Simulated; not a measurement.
# Geometry relaxation, with input and output: HfS$_{2}$ (part 1 of 2)

HfS$_{2}$ (P-3m1, 3 atoms in the cell), computed with DFT, r2SCAN, PAW with the program's default frozen-core files, scalar-relativistic, no spin polarisation.

The structure derives from a Materials Project entry. It belongs to a series of runs on one base structure; here: reactant 2 relaxed, PAW files. Figures and captions count atoms from 1; the log counts them from 0 in places.

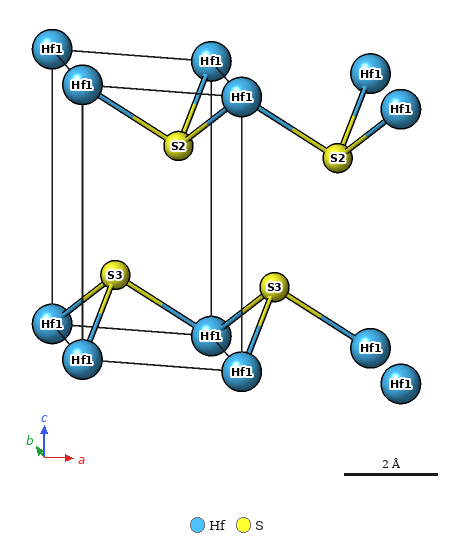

*The input geometry (ball-and-stick view of the cell of the calculation, repeated 2 × 1 × 1, seen slightly off an axis; atoms are numbered from 1 in the order of the input).*

Near neighbours in the crystal (not all of them lie inside the picture): Hf has 6 S at 2.54 Å; S has 3 Hf at 2.54 Å.

### Key numbers

```csv
quantity,value
outcome,converged
space group (tolerance 0.01 Å),P-3m1 (164)
electrons treated,38
free energy,−17550.1074 eV
Fermi energy,8.679 eV
gap on the k-point mesh,1.58 eV
pressure,0.02 GPa
final volume,70.67 Å³
largest force (length of the vector) at the end,0.004 eV/Å
final cell,"a = 3.648 Å, b = 3.648 Å, c = 6.133 Å, α = 90.00°, β = 90.00°, γ = 120.00°"
hardware,"2 threads of Arm Neoverse V1, 24 GiB of memory available, shared host"
wall time,35 s (CPU time 70 s)
peak memory,0.58 GiB
```

### Remarks

Spin–orbit coupling is left out, which matters for Hf.

### The input
```yaml
crystal:
  lattice:
    - [3.63966418, 0.0, 0.0]
    - [-1.81983209, 3.1520416411, 0.0]
    - [0.0, 0.0, 6.05556247]
  atoms:
    - { symbol: Hf, position: [0.0, 0.0, 0.0] }
    - { symbol: S, position: [0.6666666667, 0.3333333333, 0.76395205] }
    - { symbol: S, position: [0.3333333333, 0.6666666667, 0.23604795] }
kpoints:
  mp_grid: { grid: [9, 9, 5] }
scf:
  occupations: { method: fermi_dirac, width: 0.02 }
hamiltonian:
  xc: r2scan
  pseudopotentials: { kind: paw }
output:
  forces: true
  stress: true
  eigenvalues: true
  write_density: true
  write_potential: true
  elf: true
  volumetric_format: npy
relax:
  f_tol: 0.005
  max_steps: 50
  cell: {}
```

Launch command:
```bash
dft run input.yaml --threads 2 --pin off --max-ram 5120MiB --backend cpu --events-out ev --progress --plain --runs-dir out
```

### Log
```
Engine: dft, aarch64-unknown-linux-gnu
Pseudopotentials: kind: paw
Pseudopotential: Hf, paw, valence charge 26, recommended cutoff 500 eV (meta_gga), Hf.paw
Pseudopotential: S, paw, valence charge 6, recommended cutoff 500 eV (meta_gga), S.paw
Functional definition: r2SCAN
  parameter k0 = 0.174
  parameter k1 = 0.065
  parameter a1 = 4.9479
  exchange = r2scan_x(k0 = k0, k1 = k1, a1 = a1)
  correlation = r2scan_c
Crystal: 3 atoms, lattice volume = 69.472 Å³
Basis set: ecut = 500 eV, 1763 PW (Γ), exchange–correlation on 108×108×180 points (64 copies of the dense FFT grid, shifted against one another)
Bands: 23, of which v1, the nominal top of the filled ones, is band 19 counted from 1 (18 counted from 0)
Symmetry: 12 space group operations
Space group: P-3m1 (ITA 164), of the structure as read, at distance tolerance 4.1e-5 Å
k-points: 50 of 405
Non-local potential: Hf, projectors of the file, l = 0: 3, l = 1: 2, l = 2: 2, l = 3: 3
Non-local potential: S, projectors of the file, l = 0: 2, l = 1: 2, l = 2: 2
PAW form: soft (Blöchl's): semilocal exchange-correlation on the pseudo side does not see the compensation charge
PAW frozen core: Hf, regenerated for the run's functional (the file was generated under x = pbe(κ = 0.804, μ = 0.2195149727645171), c = pbe(β = 0.06672455060314922))
PAW frozen core: S, regenerated for the run's functional (the file was generated under x = pbe(κ = 0.804, μ = 0.2195149727645171), c = pbe(β = 0.06672455060314922))
PAW one-centre angular grid: Hf, 974 points (default); XC on 160 Gauss nodes
PAW one-centre angular grid: S, 302 points (default); XC on 160 Gauss nodes
Initial density: superposition of atomic densities (neutral atoms: chi_scale 0, normalization atom), corrected by the library's trained network
Initial wavefunctions: pseudopotential atomic-orbital guess
Functional: x = r2scan, c = r2scan; τ floored in thin density (d = 2e-4 eV/Å³)
SCF iter   1: F=—  HF=-17550.089995 eV  |F-HF|=—  |Δ(HF+E_count)|=         —  Δρ=6.34e-3  dr2=2.20e-2  dr2_τ=6.20e-2  ethr=1.77e-3  ⟨swp⟩=6.0  Hψ=5108  notcnv=0
preconditioner: auto → Resta (q_TF=auto, 2.467 Å⁻¹)  ε∞=4.8  [insulator: Δε(μ)=1.525 eV  Ē_g=12.468 eV  σ=0.020 eV  W_gap=1.00  n_scr=22 (ndim 8)  ℏωp=24.4 eV  f_vac=0.109  D(μ)=0.00/eV (n_scr^D=0)  ε∞_Penn≈4.8]
SCF iter   2: F=—  HF=-17550.106743 eV  |F-HF|=—  |Δ(HF+E_count)|=   1.67e-2  Δρ=3.46e-3  dr2=1.14e-2  dr2_τ=8.08e-4  ethr=5.80e-5  ⟨swp⟩=2.0  Hψ=2700  notcnv=0
SCF iter   3: F=—  HF=-17550.105533 eV  |F-HF|=—  |Δ(HF+E_count)|=   1.21e-3  Δρ=2.24e-3  dr2=3.23e-3  dr2_τ=2.11e-4  ethr=2.99e-5  ⟨swp⟩=2.0  Hψ=2002  notcnv=0
SCF iter   4: F=—  HF=-17550.105894 eV  |F-HF|=—  |Δ(HF+E_count)|=   3.61e-4  Δρ=9.77e-4  dr2=9.59e-4  dr2_τ=2.06e-5  ethr=8.50e-6  ⟨swp⟩=1.1  Hψ=1154  notcnv=0
SCF iter   5: F=—  HF=-17550.105860 eV  |F-HF|=—  |Δ(HF+E_count)|=   3.43e-5  Δρ=1.82e-4  dr2=3.34e-5  dr2_τ=1.58e-6  ethr=2.52e-6  ⟨swp⟩=2.0  Hψ=1439  notcnv=0
SCF iter   6: F=—  HF=-17550.105867 eV  |F-HF|=—  |Δ(HF+E_count)|=   7.78e-6  Δρ=4.78e-5  dr2=3.73e-6  dr2_τ=1.99e-7  ethr=8.80e-8  ⟨swp⟩=2.0  Hψ=1724  notcnv=0
SCF iter   7: F=—  HF=-17550.105868 eV  |F-HF|=—  |Δ(HF+E_count)|=   7.95e-8  Δρ=1.27e-5  dr2=2.43e-7  dr2_τ=4.15e-9  ethr=9.81e-9  ⟨swp⟩=2.3  Hψ=1627  notcnv=0
SCF iter   8: F=-17550.105868 eV  HF=-17550.105868 eV  |F-HF|=5.09e-11  |Δ(HF+E_count)|=   3.53e-9  Δρ=2.10e-6  dr2=4.51e-9  dr2_τ=9.34e-10  ethr=2.63e-10  ⟨swp⟩=9.7  Hψ=8692  notcnv=0
SCF 1 converged in 8 iterations: F = -17550.105868 eV  dr2 = 4.51e-9
  greatest PAW one-centre occupation: 0.998 electrons in one spin orbital (limit 2), on the Hf atom at site 0 (counted from 0), in its partial waves of l = 3
relax step   1: F+E_penalty+E_count = -17550.10586753 eV  Δ(F+E_penalty+E_count) = +0.000e0 eV  max|allowed force component| = 7.216e-2 eV/Å  Δτ_max = 0.0000 Å  P = +0.704 GPa  Ω = 69.472 Å³  (8 SCF iters, dr2 threshold 1.00e-7 eV, accepted)
Crystal: 3 atoms, lattice volume = 70.459 Å³
Basis set: ecut = 500 eV, 1775 PW (Γ), exchange–correlation on 108×108×180 points (64 copies of the dense FFT grid, shifted against one another)
Initial density: handed on by an earlier stage of this run
Initial wavefunctions: those handed on with the density
iter 1 solved again at ethr=1.63e-5 eV; its pass at ethr=3.10e-3 eV (dr2=6.21e-3 eV) is discarded
SCF iter   1: F=—  HF=-17550.103152 eV  |F-HF|=—  |Δ(HF+E_count)|=         —  Δρ=1.35e-3  dr2=5.61e-3  dr2_τ=4.24e-3  ethr=1.63e-5  ⟨swp⟩=2.0  Hψ=6390  notcnv=0
preconditioner: auto → Resta (q_TF=auto, 2.461 Å⁻¹)  ε∞=4.9  [insulator: Δε(μ)=1.592 eV  Ē_g=12.269 eV  σ=0.020 eV  W_gap=1.00  n_scr=22 (ndim 8)  ℏωp=24.2 eV  f_vac=0.118  D(μ)=0.00/eV (n_scr^D=0)  ε∞_Penn≈4.9]
SCF iter   2: F=—  HF=-17550.106794 eV  |F-HF|=—  |Δ(HF+E_count)|=   3.64e-3  Δρ=5.36e-4  dr2=4.56e-4  dr2_τ=6.87e-5  ethr=1.48e-5  ⟨swp⟩=2.0  Hψ=1651  notcnv=0
SCF iter   3: F=—  HF=-17550.106726 eV  |F-HF|=—  |Δ(HF+E_count)|=   6.78e-5  Δρ=2.47e-4  dr2=1.18e-4  dr2_τ=4.19e-6  ethr=1.20e-6  ⟨swp⟩=2.0  Hψ=1894  notcnv=0
SCF iter   4: F=—  HF=-17550.106708 eV  |F-HF|=—  |Δ(HF+E_count)|=   1.83e-5  Δρ=1.20e-4  dr2=1.80e-5  dr2_τ=8.78e-7  ethr=3.10e-7  ⟨swp⟩=2.0  Hψ=1874  notcnv=0
SCF iter   5: F=—  HF=-17550.106707 eV  |F-HF|=—  |Δ(HF+E_count)|=   5.29e-7  Δρ=5.55e-5  dr2=2.74e-6  dr2_τ=9.43e-8  ethr=4.75e-8  ⟨swp⟩=2.0  Hψ=1900  notcnv=0
SCF iter   6: F=-17550.106709 eV  HF=-17550.106708 eV  |F-HF|=3.03e-8  |Δ(HF+E_count)|=   1.33e-6  Δρ=1.15e-5  dr2=1.37e-7  dr2_τ=1.88e-8  ethr=7.89e-10  ⟨swp⟩=7.1  Hψ=8517  notcnv=0
SCF 2 converged in 6 iterations: F = -17550.106709 eV  dr2 = 1.37e-7
relax step   2: F+E_penalty+E_count = -17550.10670850 eV  Δ(F+E_penalty+E_count) = -8.410e-4 eV  max|allowed force component| = 4.937e-2 eV/Å  Δτ_max = 0.0049 Å  P = -0.378 GPa  Ω = 70.459 Å³  energy of the carried Pulay correction = -9.396e-5 eV  (6 SCF iters, dr2 threshold 3.00e-7 eV, accepted)
Crystal: 3 atoms, lattice volume = 70.393 Å³
iter 1 solved again at ethr=6.19e-7 eV; its pass at ethr=3.10e-3 eV (dr2=2.35e-4 eV) is discarded
SCF iter   1: F=—  HF=-17550.106994 eV  |F-HF|=—  |Δ(HF+E_count)|=         —  Δρ=3.36e-4  dr2=2.04e-4  dr2_τ=3.35e-4  ethr=6.19e-7  ⟨swp⟩=2.6  Hψ=6613  notcnv=0
preconditioner: auto → Resta (q_TF=auto, 2.462 Å⁻¹)  ε∞=4.9  [insulator: Δε(μ)=1.562 eV  Ē_g=12.275 eV  σ=0.020 eV  W_gap=1.00  n_scr=22 (ndim 8)  ℏωp=24.2 eV  f_vac=0.119  D(μ)=0.00/eV (n_scr^D=0)  ε∞_Penn≈4.9]
SCF iter   2: F=—  HF=-17550.107221 eV  |F-HF|=—  |Δ(HF+E_count)|=   2.27e-4  Δρ=1.25e-4  dr2=1.23e-5  dr2_τ=2.88e-6  ethr=5.36e-7  ⟨swp⟩=2.2  Hψ=2019  notcnv=0
SCF iter   3: F=—  HF=-17550.107221 eV  |F-HF|=—  |Δ(HF+E_count)|=   1.41e-7  Δρ=6.06e-5  dr2=2.74e-6  dr2_τ=1.98e-7  ethr=3.23e-8  ⟨swp⟩=2.0  Hψ=1875  notcnv=0
SCF iter   4: F=—  HF=-17550.107221 eV  |F-HF|=—  |Δ(HF+E_count)|=   4.56e-8  Δρ=2.76e-5  dr2=4.34e-7  dr2_τ=3.03e-8  ethr=7.21e-9  ⟨swp⟩=2.0  Hψ=1984  notcnv=0
SCF iter   5: F=-17550.107221 eV  HF=-17550.107221 eV  |F-HF|=1.48e-8  |Δ(HF+E_count)|=   1.73e-7  Δρ=7.01e-6  dr2=3.96e-8  dr2_τ=2.13e-9  ethr=7.89e-10  ⟨swp⟩=9.8  Hψ=8803  notcnv=0
SCF 3 converged in 5 iterations: F = -17550.107221 eV  dr2 = 3.96e-8
relax step   3: F+E_penalty+E_count = -17550.10722120 eV  Δ(F+E_penalty+E_count) = -5.127e-4 eV  max|allowed force component| = 4.441e-3 eV/Å  Δτ_max = 0.0040 Å  P = -0.017 GPa  Ω = 70.393 Å³  energy of the carried Pulay correction = -8.779e-5 eV  (5 SCF iters, dr2 threshold 3.00e-7 eV, accepted)
Crystal: 3 atoms, lattice volume = 70.533 Å³
iter 1 solved again at ethr=1.05e-7 eV; its pass at ethr=3.10e-3 eV (dr2=3.98e-5 eV) is discarded
SCF iter   1: F=—  HF=-17550.107026 eV  |F-HF|=—  |Δ(HF+E_count)|=         —  Δρ=2.27e-4  dr2=4.11e-5  dr2_τ=2.41e-4  ethr=1.05e-7  ⟨swp⟩=3.1  Hψ=6891  notcnv=0
preconditioner: auto → Resta (q_TF=auto, 2.461 Å⁻¹)  ε∞=4.9  [insulator: Δε(μ)=1.578 eV  Ē_g=12.276 eV  σ=0.020 eV  W_gap=1.00  n_scr=22 (ndim 8)  ℏωp=24.2 eV  f_vac=0.121  D(μ)=0.00/eV (n_scr^D=0)  ε∞_Penn≈4.9]
SCF iter   2: F=—  HF=-17550.107279 eV  |F-HF|=—  |Δ(HF+E_count)|=   2.53e-4  Δρ=1.25e-4  dr2=8.76e-6  dr2_τ=5.84e-7  ethr=1.05e-7  ⟨swp⟩=2.0  Hψ=2244  notcnv=0
SCF iter   3: F=—  HF=-17550.107277 eV  |F-HF|=—  |Δ(HF+E_count)|=   1.29e-6  Δρ=3.70e-5  dr2=1.60e-6  dr2_τ=1.67e-7  ethr=2.31e-8  ⟨swp⟩=2.0  Hψ=1900  notcnv=0
SCF iter   4: F=—  HF=-17550.107281 eV  |F-HF|=—  |Δ(HF+E_count)|=   3.80e-6  Δρ=1.43e-5  dr2=2.05e-7  dr2_τ=1.53e-8  ethr=4.22e-9  ⟨swp⟩=2.0  Hψ=1940  notcnv=0
SCF iter   5: F=—  HF=-17550.107281 eV  |F-HF|=—  |Δ(HF+E_count)|=   1.73e-8  Δρ=7.57e-6  dr2=6.92e-8  dr2_τ=1.79e-9  ethr=5.41e-10  ⟨swp⟩=2.0  Hψ=1906  notcnv=0
SCF iter   6: F=-17550.107281 eV  HF=-17550.107281 eV  |F-HF|=4.01e-9  |Δ(HF+E_count)|=   1.72e-8  Δρ=2.48e-6  dr2=5.88e-9  dr2_τ=4.14e-10  ethr=1.83e-11  ⟨swp⟩=6.0  Hψ=7406  notcnv=0
SCF 4 converged in 6 iterations: F = -17550.107281 eV  dr2 = 5.88e-9
relax step   4: F+E_penalty+E_count = -17550.10728127 eV  Δ(F+E_penalty+E_count) = -6.008e-5 eV  max|allowed force component| = 1.006e-3 eV/Å  Δτ_max = 0.0035 Å  P = +0.029 GPa  Ω = 70.533 Å³  energy of the carried Pulay correction = -1.010e-4 eV  (6 SCF iters, dr2 threshold 6.96e-9 eV, accepted)
Crystal: 3 atoms, lattice volume = 70.674 Å³
Basis set: ecut = 500 eV, 1787 PW (Γ), exchange–correlation on 108×108×180 points (64 copies of the dense FFT grid, shifted against one another)
iter 1 solved again at ethr=1.76e-7 eV; its pass at ethr=3.10e-3 eV (dr2=6.69e-5 eV) is discarded
SCF iter   1: F=—  HF=-17550.107141 eV  |F-HF|=—  |Δ(HF+E_count)|=         —  Δρ=1.90e-4  dr2=6.44e-5  dr2_τ=1.41e-4  ethr=1.76e-7  ⟨swp⟩=2.7  Hψ=6667  notcnv=0
preconditioner: auto → Resta (q_TF=auto, 2.460 Å⁻¹)  ε∞=4.9  [insulator: Δε(μ)=1.587 eV  Ē_g=12.276 eV  σ=0.020 eV  W_gap=1.00  n_scr=22 (ndim 8)  ℏωp=24.2 eV  f_vac=0.124  D(μ)=0.00/eV (n_scr^D=0)  ε∞_Penn≈4.9]
SCF iter   2: F=—  HF=-17550.107280 eV  |F-HF|=—  |Δ(HF+E_count)|=   1.39e-4  Δρ=9.82e-5  dr2=8.47e-6  dr2_τ=7.15e-7  ethr=1.70e-7  ⟨swp⟩=2.0  Hψ=2080  notcnv=0
SCF iter   3: F=—  HF=-17550.107279 eV  |F-HF|=—  |Δ(HF+E_count)|=   1.35e-6  Δρ=3.83e-5  dr2=1.89e-6  dr2_τ=1.12e-7  ethr=2.23e-8  ⟨swp⟩=2.0  Hψ=1899  notcnv=0
SCF iter   4: F=—  HF=-17550.107282 eV  |F-HF|=—  |Δ(HF+E_count)|=   3.01e-6  Δρ=1.58e-5  dr2=2.82e-7  dr2_τ=1.59e-8  ethr=4.99e-9  ⟨swp⟩=2.0  Hψ=1878  notcnv=0
SCF iter   5: F=—  HF=-17550.107282 eV  |F-HF|=—  |Δ(HF+E_count)|=   4.71e-9  Δρ=8.37e-6  dr2=7.12e-8  dr2_τ=1.69e-9  ethr=7.41e-10  ⟨swp⟩=2.0  Hψ=1886  notcnv=0
SCF iter   6: F=—  HF=-17550.107282 eV  |F-HF|=—  |Δ(HF+E_count)|=   3.00e-8  Δρ=2.01e-6  dr2=2.72e-9  dr2_τ=4.90e-10  ethr=1.87e-10  ⟨swp⟩=2.0  Hψ=1691  notcnv=0
SCF iter   7: F=—  HF=-17550.107282 eV  |F-HF|=—  |Δ(HF+E_count)|=   3.07e-9  Δρ=4.20e-7  dr2=2.04e-10  dr2_τ=8.45e-12  ethr=7.17e-12  ⟨swp⟩=2.0  Hψ=1900  notcnv=0
SCF iter   8: F=-17550.107282 eV  HF=-17550.107282 eV  |F-HF|=1.82e-11  |Δ(HF+E_count)|=  8.00e-11  Δρ=1.08e-7  dr2=1.03e-11  dr2_τ=6.55e-13  ethr=1.00e-12  ⟨swp⟩=6.1  Hψ=5900  notcnv=0
SCF 5 converged in 8 iterations: F = -17550.107282 eV  dr2 = 1.03e-11
relax step   5: F+E_penalty+E_count = -17550.10728214 eV  Δ(F+E_penalty+E_count) = -8.707e-7 eV  max|allowed force component| = 3.734e-3 eV/Å  Δτ_max = 0.0028 Å  P = +0.015 GPa  Ω = 70.674 Å³  energy of the carried Pulay correction = -1.143e-4 eV  (8 SCF iters, accepted)
Initial wavefunctions: pseudopotential atomic-orbital guess (no wavefunctions were taken with the density)
iter 1 solved again at ethr=2.71e-7 eV; its pass at ethr=3.10e-3 eV (dr2=1.03e-4 eV) is discarded
SCF iter   1: F=—  HF=-17550.107393 eV  |F-HF|=—  |Δ(HF+E_count)|=         —  Δρ=1.17e-5  dr2=1.06e-8  dr2_τ=4.50e-8  ethr=2.71e-7  ⟨swp⟩=3.2  Hψ=8166  notcnv=0
eigensolver tolerance schedule: the retry pair's looser diagonalisation over-reported the residual by 9664.86 of it (diagonalisation noise at 5.42 of the residual, at the tolerance the schedule requests for it); recorded, not acted on — ethr = c·dr2/N_el stays at c = 1.0e-1
preconditioner: auto → Resta (q_TF=auto, 2.460 Å⁻¹)  ε∞=4.9  [insulator: Δε(μ)=1.583 eV  Ē_g=12.276 eV  σ=0.020 eV  W_gap=1.00  n_scr=22 (ndim 8)  ℏωp=24.2 eV  f_vac=0.123  D(μ)=0.00/eV (n_scr^D=0)  ε∞_Penn≈4.9]
SCF iter   2: F=—  HF=-17550.107396 eV  |F-HF|=—  |Δ(HF+E_count)|=   2.92e-6  Δρ=6.00e-6  dr2=4.04e-9  dr2_τ=5.06e-9  ethr=2.80e-11  ⟨swp⟩=3.2  Hψ=2908  notcnv=0
SCF iter   3: F=—  HF=-17550.107396 eV  |F-HF|=—  |Δ(HF+E_count)|=   1.92e-8  Δρ=3.12e-6  dr2=6.59e-10  dr2_τ=1.42e-9  ethr=1.06e-11  ⟨swp⟩=2.0  Hψ=1900  notcnv=0
SCF iter   4: F=—  HF=-17550.107396 eV  |F-HF|=—  |Δ(HF+E_count)|=   7.57e-9  Δρ=2.34e-7  dr2=3.01e-11  dr2_τ=1.12e-11  ethr=1.00e-12  ⟨swp⟩=5.3  Hψ=7098  notcnv=0
SCF iter   5: F=-17550.107396 eV  HF=-17550.107396 eV  |F-HF|=0.00e0  |Δ(HF+E_count)|=  1.46e-11  Δρ=1.03e-7  dr2=3.55e-12  dr2_τ=1.19e-12  ethr=1.00e-12  ⟨swp⟩=6.0  Hψ=5413  notcnv=0
SCF 6 converged in 5 iterations: F = -17550.107396 eV  dr2 = 3.55e-12
relax step   6: F+E_penalty+E_count = -17550.10739587 eV  Δ(F+E_penalty+E_count) = -1.137e-4 eV  max|allowed force component| = 3.700e-3 eV/Å  Δτ_max = 0.0000 Å  P = +0.016 GPa  Ω = 70.674 Å³  stress off target by 2.72e-2 GPa  SCF on the basis re-selected at this cell (its energy is not comparable with the rows above)  (5 SCF iters)
```

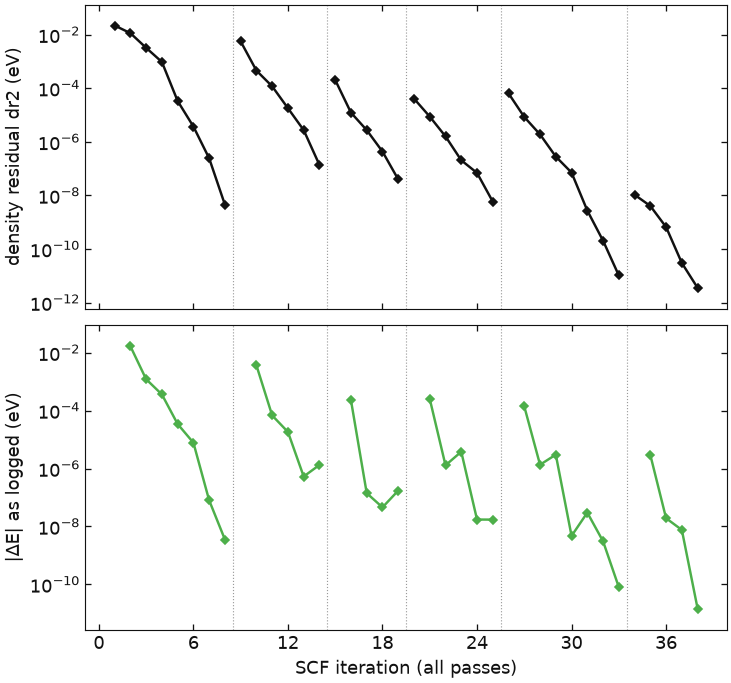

*Convergence of the self-consistent field: density residual dr2 and size of the energy change against the SCF iteration. The dotted lines part the SCF passes of the relaxation: geometry steps, rejected trials and re-solves on a re-selected basis.*

The 6 passes take 5 to 8 iterations each, 38 in all.
